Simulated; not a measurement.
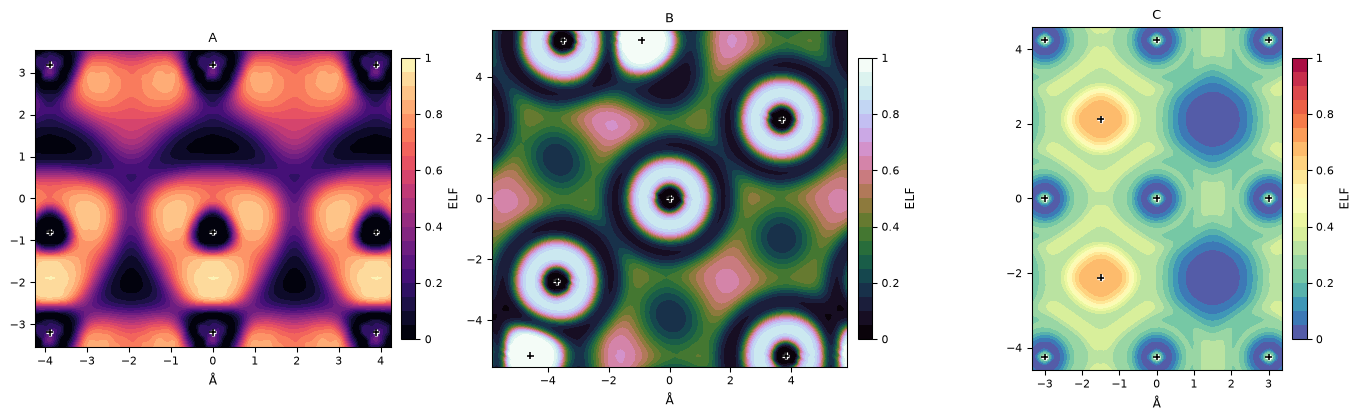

The ELF of 3 systems, each on a plane through atoms (crosses mark nuclei in the plane).

These are results of DFT PBE, scalar-relativistic, plane waves, PAW, not measurements.

System 1: Ga$_{2}$Pt, the (101) plane of the conventional cell. Space group Fm-3m.

```
Ga Pt
1.0
     6.00866    0.00000    0.00000
     0.00000    6.00866    0.00000
     0.00000    0.00000    6.00866
Ga Pt
8 4
Cartesian
  1.5022 1.5022 1.5022
  4.5065 4.5065 1.5022
  4.5065 1.5022 4.5065
  1.5022 4.5065 4.5065
  4.5065 1.5022 1.5022
  1.5022 4.5065 1.5022
  1.5022 1.5022 4.5065
  4.5065 4.5065 4.5065
  0.0000 0.0000 0.0000
  3.0043 3.0043 0.0000
  3.0043 0.0000 3.0043
  0.0000 3.0043 3.0043
```

System 2: Ba$_{16}$H (cell with a defect), the (101̄) plane of the calculation cell. Computed without spin polarisation.

```xyz
17
Lattice="-6.3447 6.3447 -6.3447 6.3447 6.3447 6.3447 6.3447 -6.3447 -6.3447" Properties=species:S:1:pos:R:3 pbc="T T T"
Ba    3.1671   -3.1657   -6.3505
Ba    0.0917    3.0829   -9.6026
Ba    6.3396    6.3345    0.0119
Ba    3.1849    3.1798   -6.3325
Ba    3.1846   -0.0102   -3.1796
Ba    6.3396    3.1613   -3.1614
Ba    0.0136    6.3343   -6.3513
Ba   -3.1600    3.1612   -6.3513
Ba   -0.0046    3.1790   -3.1790
Ba    3.1666    6.3347   -3.1616
Ba   -6.2530    6.4311   -6.2544
Ba    3.0881    3.0829    0.0903
Ba    0.0136    9.5245   -3.1610
Ba   -3.2563    6.4310   -3.2577
Ba   -0.0046    6.3523   -0.0059
Ba    3.1848    6.3530    3.1835
H    -4.7544    7.9291   -4.7559
```

System 3: AlP, the (010) plane of the conventional cell. Space group P6₃mc; a cell that goes back to a database of computed crystals (as listed there, or changed since), not necessarily the ambient phase.

```
Al P
1.0
     3.88762    0.00000    0.00000
    -1.94381    3.36678    0.00000
     0.00000    0.00000    6.38084
Al P
2 2
Direct
  0.33333 0.66667 0.00005
  0.66667 0.33333 0.50005
  0.33333 0.66667 0.37495
  0.66667 0.33333 0.87495
```

Match each panel to its system.

Panel A is system 3, AlP: the plane holds Al and P. Al–P (2.39 Å): the ELF peaks at about 0.95 between the atoms (localised, covalent bonding). Panel B is system 2, Ba$_{16}$H: the plane holds Ba and H. Ba–H (2.60 Å): the ELF climbs to about 1 towards the hydrogen. Panel C is system 1, Ga$_{2}$Pt: the plane holds Ga and Pt. Ga–Pt (2.60 Å): the ELF is about 0.40 at the midpoint.

Wall time of the runs: PBE cell relaxation (2 runs, 3 to 4 atoms), 10 to 11 s each on 2 threads; PBE relaxation (17 atoms), 4.2 min on 4 threads. They ran on Arm Neoverse V1. Launch command of the longest: `dft run input.yaml --threads 4 --pin off --max-ram 8192MiB --backend cpu --events-out ev --progress --plain --runs-dir out`. Each time covers all that its run computed. The hosts were shared, and the program was a development build.
